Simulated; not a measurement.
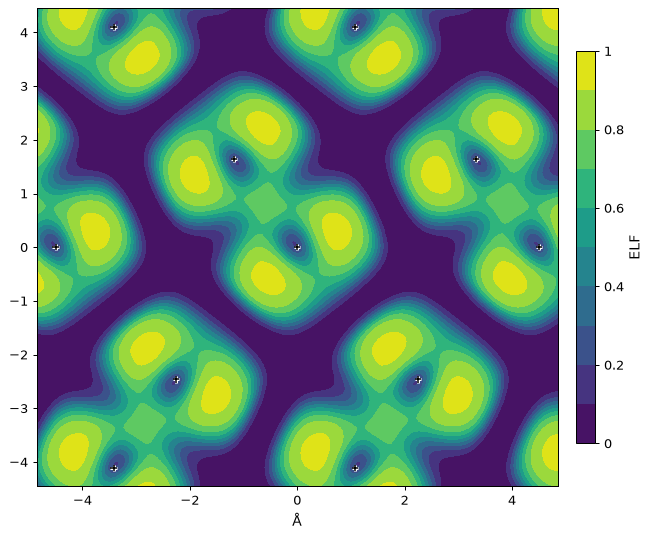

The ELF on a plane through atoms (crosses mark nuclei in the plane).

Level of theory: Kohn-Sham DFT of a periodic cell, B3LYP, built-in PAW.

Candidates:
A. Cl, a = 6.29 Å, b = 4.50 Å, c = 8.21 Å, α = 90.00°, β = 90.00°, γ = 90.00°. Space group Cmce.
B. ScF3, a = 4.01 Å, b = 4.01 Å, c = 4.01 Å, α = 90.00°, β = 90.00°, γ = 90.00°. Space group Pm-3m; computed pressure about 3 GPa in this cell.

**Which candidate gave the map?**

Candidate A: Cl on the (100) plane of the conventional cell, which holds Cl. Cl–Cl (2.02 Å): the ELF peaks at about 0.75 between the atoms, as expected for a covalent bond.

Of two timed runs behind this (B3LYP band structure), the shorter took 4.7 min of wall time and the longer 7.2 min, on 2 threads of Intel Xeon at 2.5 GHz (Skylake/Cascade Lake). Shared hosts; development build.
